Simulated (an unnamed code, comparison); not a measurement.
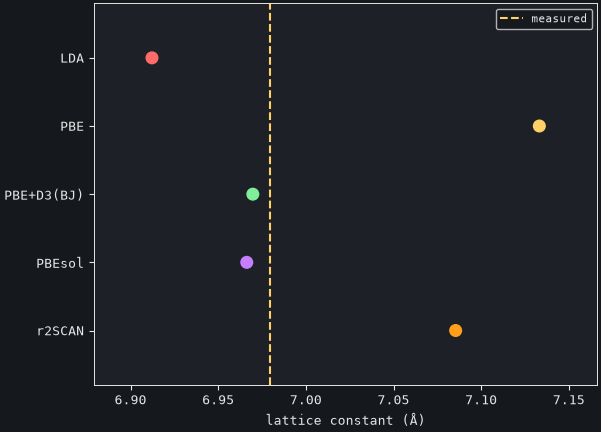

The picture above shows the lattice constant c (P4_32_12, standard setting) by several levels of theory beside the measured value for Ge (ST12 tetragonal (Ge-III)), space group P4_32_12 (No. 96).

Method: density functional and related methods for the ideal system with static nuclei, beside a published experiment (unnamed code).

The measurement: powder XRD, Rietveld refinement; polycrystalline ingot recovered from 14 GPa.

Settings: LDA: 420 eV, k mesh 6×6×6, own relaxed cell; PBE: 420 eV, k mesh 6×6×6, own relaxed cell; PBE+D3(BJ): 420 eV, k mesh 6×6×6, own relaxed cell; PBEsol: 420 eV, k mesh 6×6×6, own relaxed cell; r2SCAN: 500 eV, k mesh 6×6×6, own relaxed cell.

Q: What is the measured value?

A: The measured value is 6.9797 ± 0.0001 Å.

Q: Which level comes nearest, and how far is each from the measurement?

A: Nearest: PBE+D3(BJ). From nearest to farthest: PBE+D3(BJ) 6.970 (−0.1 %); PBEsol 6.966 (−0.2 %); LDA 6.912 (−1.0 %); r2SCAN 7.085 (+1.5 %); PBE 7.133 (+2.2 %) (values in Å).

Keep in mind: about the measurement and the calculation: same cell edge of the same phase, measured cell against static-nuclei cell.

Notes kept with the whole set of runs made for this paper; some concern runs or levels that aren't shown here:
- values of PBEsol for dielectric response are left out as unreliable at these settings
- values of PBE for dielectric response are left out as unreliable at these settings
- The dielectric-dependent PBE0 run 'scf' ended as timeout.
- The r2SCAN run 'dielectric' ended as timeout.
- The r2SCAN0 run 'scf' ended as timeout.
- The G0W0 gaps come from finite sums over empty bands, soft PAW datasets and a coarse mesh; such runs are often more than 5 % from the converged G0W0 value.
- Functionals with unscreened exact exchange ran on a coarse mesh, on which their gaps converge slowly.
- Levels not marked +SOC leave out spin-orbit coupling, which matters for the bands of elements this heavy.
- Finished on this crystal but giving none of the quantities compared: G0W0 on PBE.

The computed values:

```csv
source,lattice constant (Å)
LDA,6.912
PBE,7.133
PBE+D3(BJ),6.970
PBEsol,6.966
r2SCAN,7.085
measured,6.980
```

Run times: 12 of the runs behind this (unnamed code; inputs of 12 atoms) took 7.4 s to 9.5 min of wall time each (median 2.7 min), on 4 to 8 threads of various Arm Neoverse and Intel Xeon processors. Of these: LDA single point, 7.4 s on 8 threads; PBE band structure, 18 s on 8 threads; PBE+D3(BJ) cell relaxation, 2.7 min on 4 threads; PBEsol cell relaxation, 2.7 min on 4 threads; PBE cell relaxation, 2.8 min on 8 threads; r2SCAN cell relaxation, 4.4 min on 4 threads. The times give a sense of scale, and aren't a controlled comparison. The hosts were shared, so the times are rough. The unnamed code was a development build.
